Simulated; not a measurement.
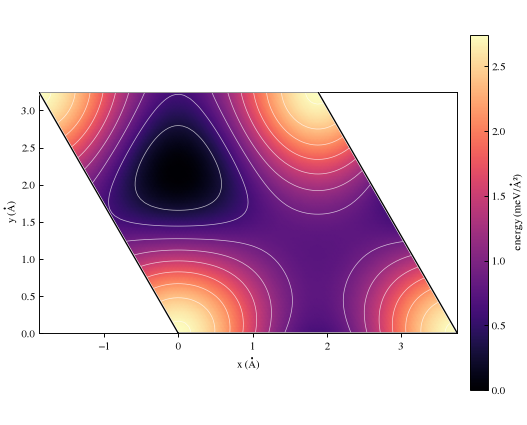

A bilayer of two ZrSe₂ sheets (1T type) (6 atoms in the cell). 
- The upper layer of a bilayer is slid over the lower one; relaxed at each slide: nothing; the origin of the map has Se4 above Se3; the distance between the facing planes is held at 3.56 Å.
- Places are given modulo a cell vector. The map is drawn in real space over the plane of the slide.
- Grid: 6 × 6 points; 10 points were computed and 26 follow by symmetry.
- All energies are given in meV/Å² relative to the lowest grid point.
- At a held distance the lowest stacking need not be the one that binds best once the distance relaxes.
- This map comes from DFT PBE+D3(BJ), scalar-relativistic, plane waves, PAW. Settings: cutoff 420 eV, k-mesh 9×9×1, gaussian smearing 0.05 eV, no spin polarisation.

The picture shows a smooth colour map with a few white contour lines, the outline of one cell of the plane. Between grid points the surface is interpolated.

The lowest grid point is at (2/6, 4/6) of the cell vectors. The highest grid point, (0/6, 0/6) of the cell vectors, lies 2.74 meV/Å² above the lowest. Facing atoms of the upper layer at the lowest point: Se above Se of a deeper plane, the Zr behind them above Zr; at the highest: Se above Se, the Zr behind them above Se.

The scan is repeated with another setting: the distance between the facing planes is held at 3.31 Å; all else is set up alike.

What does this change do to the map?

The lowest place stays at (2/6, 4/6) of the cell vectors. The span from the lowest to the highest grid point grows from 2.74 to 6.09 meV/Å². Closer layers feel more of the short-range repulsion between facing atoms, which depends on the stacking. In the new map: facing atoms of the upper layer at the lowest point: Se above Se of a deeper plane, the Zr behind them above Zr; at the highest: Se above Se, the Zr behind them above Se.

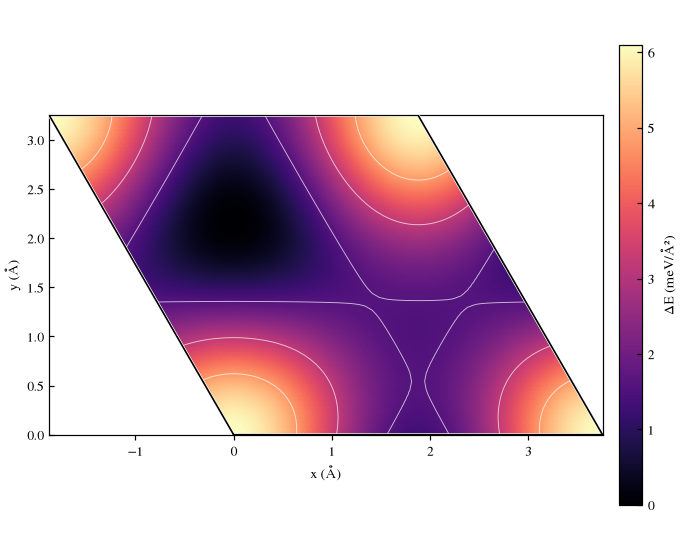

The map after the change, on a colour scale of its own. In the figure: a smooth colour map with a few white contour lines, the outline of one cell of the plane. Between grid points the surface is interpolated.

PAW datasets: the set soft_1.

Cost: of two timed runs behind this (inputs of 6 atoms), the shorter took 2.5 min of wall time and the longer 9.3 min, on 1 to 2 threads of Arm Neoverse V1 or Intel Xeon 6975P-C (Granite Rapids). Launch command of the longer: `dft run input.yaml --threads 1 --pin off --max-ram 3072MiB --backend cpu --events-out ev --progress --plain --runs-dir out`. The hosts were shared, so the times are rough. The program was a development build.
